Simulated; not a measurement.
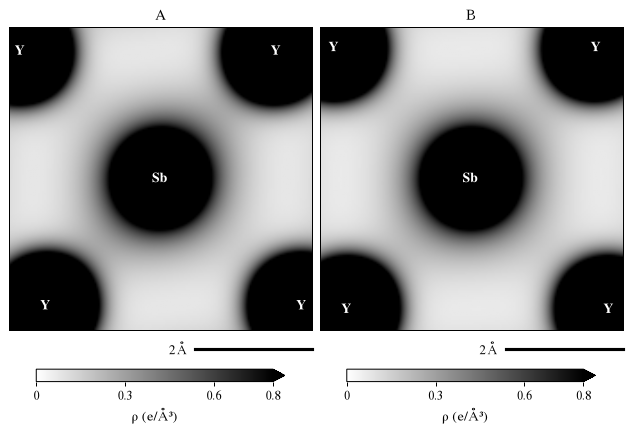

YSb. The valence pseudo-density of two cells that differ in size and shape, on the (011) plane of each (indices in the axes of the calculation cell), at one length scale and on one colour scale; one has 31.1 and the other 32.7 Å³ an atom.

Space group I4/mmm.

Level of theory: DFT PBEsol, scalar-relativistic, plane waves, PAW.

In a PAW calculation such maps are meaningful between the atoms, not at the nuclei.

The larger cell:

```
Y Sb
1.0
     0.00000    3.24975    3.09500
     3.24975    0.00000    3.09500
     3.24975    3.24975    0.00000
Y Sb
1 1
Direct
  0.50000 0.50000 0.50000
  0.00000 0.00000 0.00000
```

The smaller cell: a = 4.382 Å, b = 4.382 Å, c = 4.596 Å, α = 58.38°, β = 58.38°, γ = 63.25°.

Which panel shows the smaller cell, and what does the compression change?

Panel A is the smaller cell, by 5 % in volume. From the larger cell to the smaller, the shortest Y–Sb contact goes from 3.09 to 2.94 Å, and the density at its midpoint from 0.23 to 0.29 e/Å³; the pressure goes from −6 to −3.1 GPa.

Two timed runs behind this (PBEsol single point; inputs of 2 atoms) took 18 s of wall time each, on one thread of Arm Neoverse V1. Launch command: `dft run input.yaml --threads 1 --pin off --max-ram 2560MiB --backend cpu --events-out ev --progress --plain --runs-dir out`. The hosts were shared, and the program was a development build.
